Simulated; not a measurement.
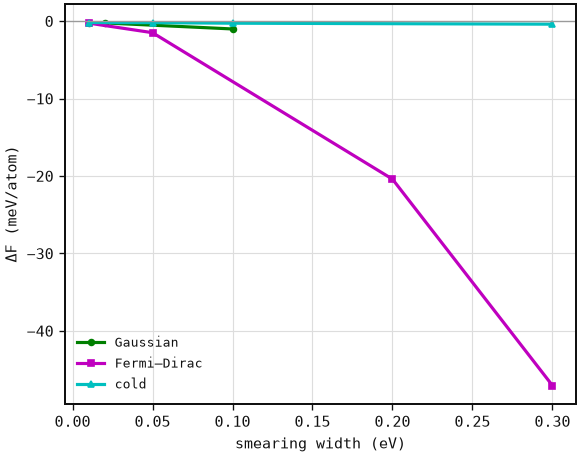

Free energy against smearing width for several smearing schemes.
System: Al2Cu (P4/mmm, 3 atoms in the cell).
Method: DFT PBE, scalar-relativistic, plane waves, PAW; cutoff 420 eV, 10×10×14 k-mesh.
ΔF is counted from the tetrahedron result.

How far does each scheme shift the free energy at its largest width?

Gaussian smearing: −1 meV/atom at 0.1 eV. Fermi–Dirac smearing: −47 meV/atom at 0.3 eV. Cold smearing: within 1 meV/atom of zero at 0.3 eV. Plain smearing lowers the free energy by a term of second order in the width; Methfessel–Paxton and cold smearing are built to cancel that term.

Time and hardware: 12 timed runs behind this (PBE single point; inputs of 3 atoms) needed 14 to 21 s of wall time each (median 16 s), on one thread of AMD EPYC (Zen 3). The hosts were shared, and the program was a development build.
